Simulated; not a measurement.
## Run report: Bi₂Te₃, band-structure calculation

Bi₂Te₃ (R-3m, 5 atoms in the cell), computed with DFT, PBE, all-electron LAPW, scalar-relativistic, no spin polarisation.

The structure derives from an entry of the Crystallography Open Database. Its volume is 1.02 times that of the source entry. It belongs to a series of runs on one base structure; here: volume scaled by 1.02. Figures and captions count atoms from 1; the log counts them from 0 in places.

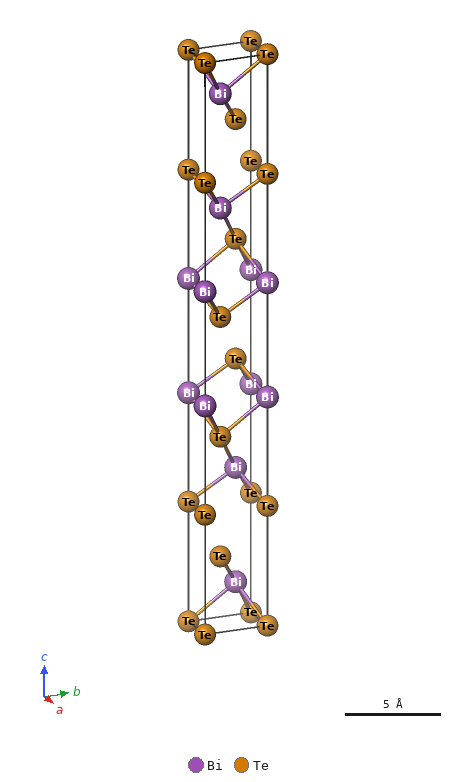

Fig. 1: The structure as given in the input (ball-and-stick view of the cell 3 times as large as that of the calculation, set on its symmetry axes, seen slightly off an axis).

**Key numbers**

| quantity | value |
| --- | --- |
| outcome | converged |
| space group (tolerance 0.01 Å) | R-3m (166) |
| electrons in bands | 146 |
| free energy | −1726066.2185 eV |
| Fermi energy | 11.824 eV |
| pressure | 0.87 GPa |
| electronic character | gap of 0.30 eV |
| largest force (length of the vector) | 0.161 eV/Å |
| hardware | 2 threads of Intel Xeon (Sapphire Rapids), 64 GiB of memory available, shared host |
| wall time | 53 s (CPU time 1.7 min) |
| peak memory | 0.92 GiB |

**Notes**

Spin–orbit coupling is left out, which matters for Bi.

**Input**
```yaml
crystal:
  lattice:
    - [2.2075241642, 1.2745146704, 10.2329942799]
    - [-2.2075241642, 1.2745146704, 10.2329942799]
    - [0.0, -2.5490293408, 10.2329942799]
  atoms:
    - { symbol: Bi, position: [0.4, 0.4, 0.4] }
    - { symbol: Bi, position: [0.6, 0.6, 0.6] }
    - { symbol: Te, position: [0.0, 0.0, 0.0] }
    - { symbol: Te, position: [0.2095, 0.2095, 0.2095] }
    - { symbol: Te, position: [0.7905, 0.7905, 0.7905] }
kpoints:
  mp_grid: { grid: [7, 7, 7] }
  band_path:
    path:
      - [0.0, 0.0, 0.0]
      - [0.5, 0.5, 0.5]
      - [0.822991609, 0.177008391, 0.5]
      - [0.5, -0.177008391, 0.177008391]
      - [0.5, 0.0, 0.0]
      - [0.0, 0.0, 0.0]
      - [0.3385041955, -0.3385041955, 0.0]
      - [0.6614958045, 0.0, 0.3385041955]
      - [0.5, 0.0, 0.5]
    npoints: 5
scf:
  occupations: { method: fermi_dirac, width: 0.08 }
hamiltonian:
  xc: pbe
  pseudopotentials: { kind: all_electron, lapw: { basis_error: 0.001 } }
output:
  forces: true
  stress: true
  eigenvalues: true
```

Launch command:
```bash
dft run input.yaml --threads 2 --pin off --max-ram 6144MiB --backend cpu --events-out ev --progress --plain --runs-dir out
```

**The program's output**
```
LAPW: plane waves up to 7.232 Å⁻¹, error target 1.0e-3 eV per atom; small_component_spin mean_spin; Te in spheres of 1.519 Å, 24 of its electrons in bands, Dirac shells []; Bi in spheres of 1.576 Å, 37 of its electrons in bands, Dirac shells [] (how accurate: hamiltonian.pseudopotentials.lapw.basis_error, Limitations)
Engine: dft, x86_64-unknown-linux-gnu
Pseudopotentials: kind: all_electron
Pseudopotential: Bi, LAPW, valence charge 37, lapw/all_electron/scalar/gaussian/Bi, Koelling and Harmon's equation, gaussian nucleus
Pseudopotential: Te, LAPW, valence charge 24, lapw/all_electron/scalar/gaussian/Te, Koelling and Harmon's equation, gaussian nucleus
Functional definition: PBE
  parameter kappa = 0.804
  parameter beta = 0.06672455060314922
  exchange = pbe_x(kappa = kappa, mu = beta*pi^2/3)
  correlation = pbe_c(beta = beta)
Crystal: 5 atoms, lattice volume = 172.745 Å³
Basis set: ecut = 199.28168116722568 eV, 1097 PW (Γ), FFT grids on a1−a3, a2−a3, a3, exchange–correlation at level 2
Bands: 88, of which v1, the nominal top of the filled ones, is band 73 counted from 1 (72 counted from 0)
Symmetry: 12 space group operations
Space group: R-3m (ITA 166), of the structure as read, at distance tolerance 5.6e-5 Å
k-points: 44 of 343
Non-local potential: Bi, projectors of the file, none
Non-local potential: Te, projectors of the file, none
Initial density: superposition of atomic densities (chi_scale 0.1, normalization cell, long waves kept (reshape's long-wave potential 0.14 eV rms))
Initial wavefunctions: plane waves of lowest kinetic energy (no species holds an atomic orbital)
Functional: x = pbe(κ = 0.804, μ = 0.2195149727645171), c = pbe(β = 0.06672455060314922)
iter 1 solved again at ethr=9.00e-4 eV; its pass at ethr=1.00e-1 eV (dr2=1.31e0 eV) is discarded
SCF iter   1: F=—  HF=-1726066.501026 eV  |F-HF|=—  |Δ(HF+E_count)|=         —  Δρ=1.64e-2  dr2=1.31e0  ethr=9.00e-4  ⟨swp⟩=2.2  Hψ=23901  notcnv=0
preconditioner: auto → Resta (q_TF=auto, 2.653 Å⁻¹)  ε∞=3.0  [insulator: Δε(μ)=0.499 eV  Ē_g=10.664 eV  σ=0.080 eV  W_gap=0.91  n_scr=50 (ndim 8)  ℏωp=14.9 eV  f_vac=0.107  D(μ)=0.01/eV (n_scr^D=0)  ε∞_Penn≈3.0]
SCF iter   2: F=—  HF=-1726066.239268 eV  |F-HF|=—  |Δ(HF+E_count)|=   2.62e-1  Δρ=7.19e-3  dr2=3.42e-1  ethr=9.00e-4  ⟨swp⟩=2.2  Hψ=12026  notcnv=0
SCF iter   3: F=—  HF=-1726066.226894 eV  |F-HF|=—  |Δ(HF+E_count)|=   1.24e-2  Δρ=5.19e-3  dr2=1.75e-1  ethr=2.34e-4  ⟨swp⟩=2.1  Hψ=11604  notcnv=0
SCF iter   4: F=—  HF=-1726066.214629 eV  |F-HF|=—  |Δ(HF+E_count)|=   1.23e-2  Δρ=2.44e-3  dr2=1.99e-2  ethr=1.20e-4  ⟨swp⟩=2.0  Hψ=10901  notcnv=0
iter 5 solved again at ethr=3.59e-7 eV; its pass at ethr=1.36e-5 eV (dr2=5.24e-4 eV) is discarded
SCF iter   5: F=—  HF=-1726066.218298 eV  |F-HF|=—  |Δ(HF+E_count)|=         —  Δρ=4.69e-4  dr2=5.26e-4  ethr=3.59e-7  ⟨swp⟩=2.0  Hψ=19278  notcnv=0
the basis was enlarged: its passes take 189.3 KiB over the memory plan, 2 of 2 planned eigensolver slots
SCF iter   6: F=—  HF=-1726066.218415 eV  |F-HF|=—  |Δ(HF+E_count)|=   1.17e-4  Δρ=1.43e-4  dr2=5.34e-5  ethr=3.59e-7  ⟨swp⟩=3.0  Hψ=11648  notcnv=0
SCF iter   7: F=—  HF=-1726066.218472 eV  |F-HF|=—  |Δ(HF+E_count)|=   5.72e-5  Δρ=5.76e-5  dr2=1.01e-5  ethr=3.66e-8  ⟨swp⟩=3.0  Hψ=11754  notcnv=0
SCF iter   8: F=—  HF=-1726066.218484 eV  |F-HF|=—  |Δ(HF+E_count)|=   1.12e-5  Δρ=2.30e-5  dr2=1.69e-6  ethr=6.94e-9  ⟨swp⟩=3.0  Hψ=11813  notcnv=0
SCF iter   9: F=—  HF=-1726066.218487 eV  |F-HF|=—  |Δ(HF+E_count)|=   2.86e-6  Δρ=6.24e-6  dr2=1.48e-7  ethr=1.16e-9  ⟨swp⟩=3.0  Hψ=11958  notcnv=0
SCF iter  10: F=-1726066.218487 eV  HF=-1726066.218487 eV  |F-HF|=2.56e-9  |Δ(HF+E_count)|=   1.27e-7  Δρ=2.30e-6  dr2=2.14e-8  ethr=1.02e-10  ⟨swp⟩=3.0  Hψ=11891  notcnv=0
SCF 1 converged in 10 iterations: F = -1726066.218487 eV  dr2 = 2.14e-8
```

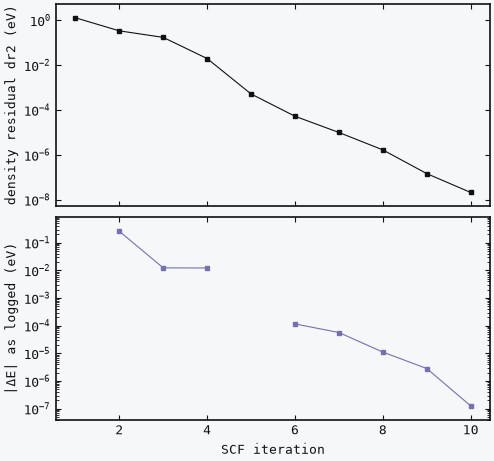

Fig. 2: Convergence of the self-consistent field: density residual dr2 and size of the energy change against the SCF iteration. The residual falls at every step.

```
NSCF: frozen V_eff on 41 k-points
SCF converged after 10 iterations
Free energy (F): -1726066.218487 eV
Harris-Foulkes:  -1726066.218487 eV  (|F-HF|=2.56e-9)
Internal energy: -1726066.217144 eV  (E = F + TS)
E sigma→0 (E₀):  -1726066.217815 eV
Entropy (-TS):   -0.001343 eV (-0.269 meV/atom)
Fermi energy:    11.823891 eV
--- Per-component energies (eV) ---
  E_band       = -8811.656069
  E_kinetic    = 1941838.278603
  E_xc         = -35984.126783
  E_electrostatic = -3631920.368964  (all electrons and nuclei)
  E_smearing   = -0.001343  (= −TS)
  E_closure    = 0.000000  (closes the sum)
  E_atoms      = -1726047.921167  (free atoms, spherical and without spin; not in F)
  Σ components = -1726066.218487   (vs F -1726066.218487, Δ=0.00e0)
  Basis errors (estimates in eV, not in F): energy 4.1e-4 per atom: plane waves 3.7e-4 (2.0e-4 summed), levels above the bands 2.7e-42, relativity 3.7e-8, radial functions 4.2e-5, core shells 1.5e-8; eigenvalues (radial functions only) 1.0e-6; not estimated: angular momenta, meshes, grids; target (lapw.basis_error) 1.0e-3; muffin-tin radii Te 1.519 Å, Bi 1.576 Å
--- Forces (eV/Å), atoms counted from 1 ---
  atom   1  Bi     0.00000000     0.00000000     0.08359500
  atom   2  Bi    -0.00000000    -0.00000000    -0.08359500
  atom   3  Te     0.00000000     0.00000000    -0.00000000
  atom   4  Te     0.00000000    -0.00000000     0.16112179
  atom   5  Te     0.00000000     0.00000000    -0.16112179
  max |Σ_I F_I| component: 2.78e-17 eV/Å
--- Stress (GPa, compression-positive) ---
        0.957588       0.000000       0.000000
        0.000000       0.957588      -0.000000
        0.000000      -0.000000       0.694686
  P = ⅓ Tr σ = 0.8700 GPa (8.700 kbar)
--- Band table (eV; the first three rows and the last of 44) ---
  k-point 0: bands = ["-147.6251", "-147.6251", "-147.4469", "-141.8890", "-141.8890", "-137.0176", "-137.0176", "-137.0160", "-137.0160", "-137.0160", "-137.0160", "-137.0142", "-137.0142", "-137.0138", "-137.0138", "-137.0138", "-137.0138", "-137.0133", "-137.0133", "-97.6649", "-97.6648", "-97.6614", "-97.6614", "-97.6614", "-97.6614", "-97.5040", "-97.4754", "-97.4754", "-80.1475", "-80.1475", "-80.1475", "-80.1475", "-80.1471", "-80.1471", "-24.9943", "-24.9943", "-24.9902", "-24.9885", "-24.9878", "-24.9878", "-24.9864", "-24.9864", "-24.9857", "-24.9857", "-24.8304", "-24.8247", "-24.8247", "-24.7978", "-24.7978", "-11.5223", "-11.5223", "-11.5208", "-11.5208", "-11.5151", "-11.5139", "-11.5112", "-11.5112", "-11.5100", "-11.5100", "-1.5111", "-0.8067", "0.3718", "2.7624", "3.2037", "9.3977", "9.6220", "9.9919", "9.9919", "10.0184", "10.0184", "10.8408", "10.8408", "11.6601", "11.9624", "12.3447", "12.3447", "13.6409", "13.7619", "13.7619", "16.5476", "17.0492", "17.6587", "17.6587", "18.0371", "18.0371", "18.0423", "18.8661", "18.8661"]
  k-point 1: bands = ["-147.6251", "-147.6251", "-147.4469", "-141.8890", "-141.8890", "-137.0176", "-137.0176", "-137.0160", "-137.0160", "-137.0160", "-137.0160", "-137.0142", "-137.0142", "-137.0138", "-137.0138", "-137.0138", "-137.0138", "-137.0133", "-137.0133", "-97.6649", "-97.6648", "-97.6614", "-97.6614", "-97.6614", "-97.6614", "-97.5040", "-97.4754", "-97.4754", "-80.1475", "-80.1475", "-80.1475", "-80.1475", "-80.1471", "-80.1471", "-24.9942", "-24.9941", "-24.9899", "-24.9888", "-24.9878", "-24.9876", "-24.9864", "-24.9863", "-24.9857", "-24.9856", "-24.8303", "-24.8247", "-24.8247", "-24.7977", "-24.7976", "-11.5237", "-11.5220", "-11.5204", "-11.5189", "-11.5140", "-11.5129", "-11.5119", "-11.5112", "-11.5108", "-11.5097", "-1.3371", "-0.6609", "0.4916", "2.6033", "3.0527", "8.6263", "8.7286", "9.4128", "9.4175", "10.0851", "10.3605", "10.5954", "10.7128", "11.0247", "12.9106", "12.9908", "13.0554", "13.5714", "13.6533", "14.2348", "16.0434", "16.6872", "17.7492", "17.8167", "18.3455", "18.5568", "18.7758", "19.1099", "19.6630"]
  k-point 2: bands = ["-147.6251", "-147.6251", "-147.4469", "-141.8890", "-141.8890", "-137.0176", "-137.0176", "-137.0160", "-137.0160", "-137.0160", "-137.0160", "-137.0142", "-137.0142", "-137.0138", "-137.0138", "-137.0138", "-137.0138", "-137.0133", "-137.0133", "-97.6649", "-97.6648", "-97.6614", "-97.6614", "-97.6614", "-97.6614", "-97.5040", "-97.4754", "-97.4754", "-80.1475", "-80.1475", "-80.1475", "-80.1475", "-80.1471", "-80.1471", "-24.9942", "-24.9937", "-24.9896", "-24.9893", "-24.9878", "-24.9871", "-24.9864", "-24.9861", "-24.9857", "-24.9855", "-24.8301", "-24.8249", "-24.8247", "-24.7977", "-24.7971", "-11.5275", "-11.5255", "-11.5175", "-11.5157", "-11.5153", "-11.5133", "-11.5100", "-11.5094", "-11.5084", "-11.5082", "-0.8302", "-0.2678", "0.8062", "2.0272", "2.6279", "7.5280", "8.1451", "8.4275", "8.9073", "9.3572", "9.4640", "10.6761", "10.7529", "11.0222", "12.6525", "13.0508", "13.1976", "14.3044", "14.4206", "15.3126", "15.6536", "17.1816", "17.5114", "18.6268", "18.9353", "19.0994", "19.7950", "19.8804", "20.6500"]
  k-point 43: bands = ["-147.6251", "-147.6251", "-147.4469", "-141.8890", "-141.8890", "-137.0176", "-137.0176", "-137.0160", "-137.0160", "-137.0160", "-137.0160", "-137.0142", "-137.0142", "-137.0138", "-137.0138", "-137.0138", "-137.0138", "-137.0133", "-137.0133", "-97.6649", "-97.6648", "-97.6614", "-97.6614", "-97.6614", "-97.6614", "-97.5040", "-97.4754", "-97.4754", "-80.1475", "-80.1475", "-80.1475", "-80.1475", "-80.1471", "-80.1471", "-24.9942", "-24.9941", "-24.9900", "-24.9888", "-24.9878", "-24.9876", "-24.9864", "-24.9863", "-24.9857", "-24.9856", "-24.8303", "-24.8247", "-24.8247", "-24.7977", "-24.7976", "-11.5237", "-11.5220", "-11.5204", "-11.5189", "-11.5139", "-11.5130", "-11.5120", "-11.5112", "-11.5108", "-11.5097", "-1.2014", "-0.9442", "0.9255", "1.9303", "3.4603", "8.4886", "8.9960", "9.5106", "9.5662", "9.7260", "9.9159", "10.6234", "10.9399", "11.4410", "12.3001", "12.6327", "13.2018", "13.8832", "13.9629", "14.3130", "16.3588", "16.9046", "17.1235", "17.7496", "17.7883", "18.7049", "18.8826", "19.2211", "19.5822"]
```

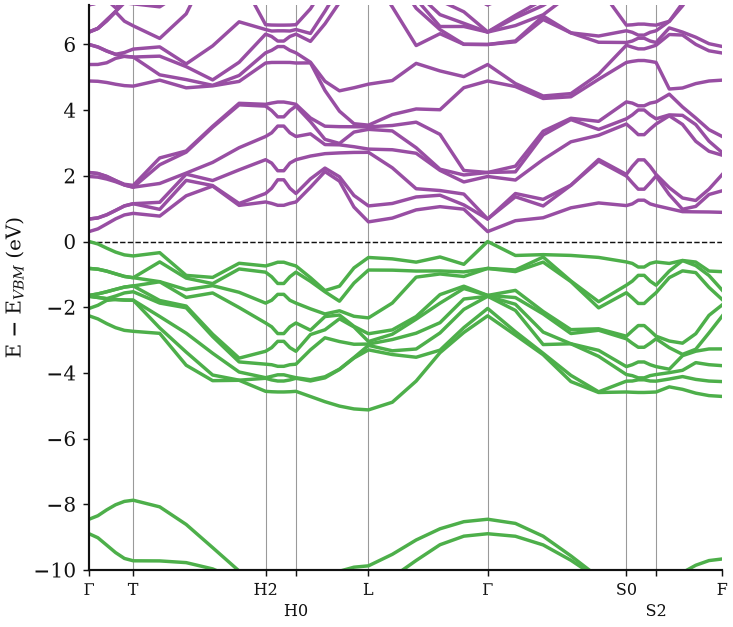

Fig. 3: Band structure along Γ–T–H2–H0–L–Γ–S0–S2–F, with energies from the valence-band top. There is a gap of 0.30 eV on this path, direct, at Γ.

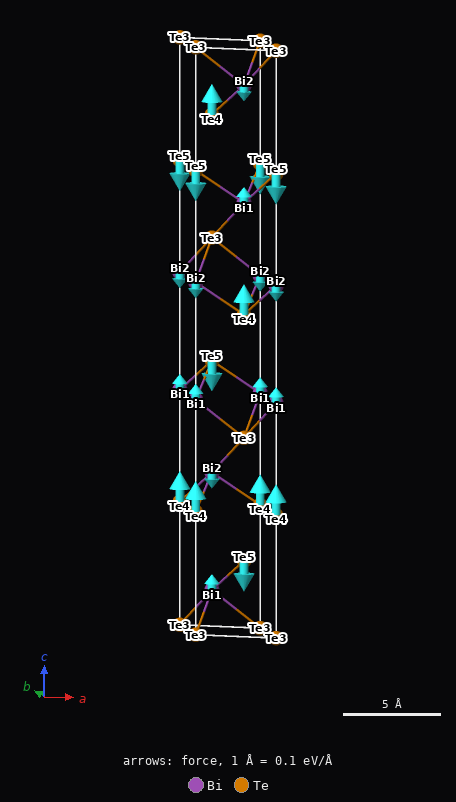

Fig. 4: Forces on the atoms as teal arrows (ball-and-stick view of the cell 3 times as large as that of the calculation, set on its symmetry axes, seen slightly off an axis; atoms are numbered from 1 in the order of the input). The largest act on Te4, Te5 (0.16 eV/Å); Bi1, Bi2 (0.08 eV/Å). The geometry is not a stationary point of this energy.
